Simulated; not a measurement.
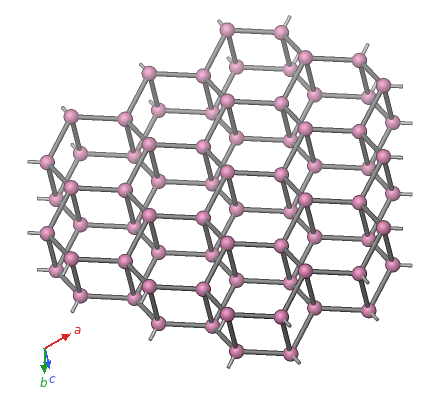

The picture shows a finite piece of the underlying net of a crystal structure, nodes on the atoms' positions. Nodes are coloured by topological kind. One layer is drawn. Edges to nodes outside the piece are drawn as stubs.

Question: What net is this?

Answer: A uninodal 4-connected, two-periodic (layers) net.

Question: Give point symbol and coordination sequence.

Answer: 4^3.6^3, sequence 4, 9, 15, 21, 27, 33.

The net was derived as follows. System MgAl2C2 (space group P-3m1, No. 164); source of the atomic positions: coordinates from a relaxation with DFT PBE, scalar-relativistic, plane waves, PAW. Bonds are taken as Al–C below 2.5 Å; Mg is left out of the net, as the electropositive filling of the structure; no other contact counts. Simplification: prune 0- and 1-connected atoms, fold 2-connected ones into links. Al and C are 4-connected nodes.

Cost: the PBE cell relaxation behind this (5 atoms in its input) took 6 s of wall time on 4 threads of Arm Neoverse V1, with a peak memory of 0.41 GiB. The host was shared, and the program was a development build.
